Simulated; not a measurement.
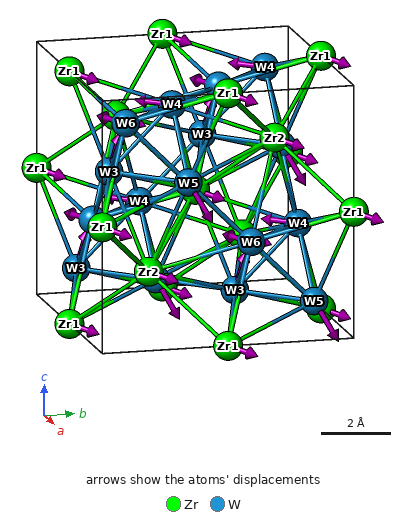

Lattice vibrations of solid ZrW2 at 1.02 times its rest volume, space group Fd-3m (No. 227), at the zone centre. The optical levels lie at 132 (×3), 158 (×3), 164 (×2), 196 (×3), 198 (×3), 254 cm⁻¹. One mode is drawn. The purple arrows are the displacements of the atoms (eigenvector over the root of the mass), of arbitrary overall length and sign. A ball-and-stick model of the conventional cell (4 times the calculation's cell), seen slightly off an axis. Lengths and directions refer to the drawn axes.

All numbers below come from DFT PBEsol, scalar-relativistic, plane waves, PAW. Settings: plane-wave cutoff 420 eV; k-point mesh 8 × 8 × 8; occupations fermi dirac; smearing width 0.15 eV; no spin polarisation.

The frequencies depend somewhat on the k-mesh and the smearing.

To which level does it belong?

Answer. The level at 198 cm⁻¹. This is the T₁u mode (triply degenerate; one member of the set is drawn), optical level 5 of 6, counted from below, infrared-active by symmetry. The kinetic energy is shared as W 88 %, Zr 12 %. In this calculation the crystal has no gap, so free carriers would screen its infrared response.

Run time: the PBEsol phonon run behind this took 1.9 min (wall time) on 2 threads (processor not recorded). The program was a development build.
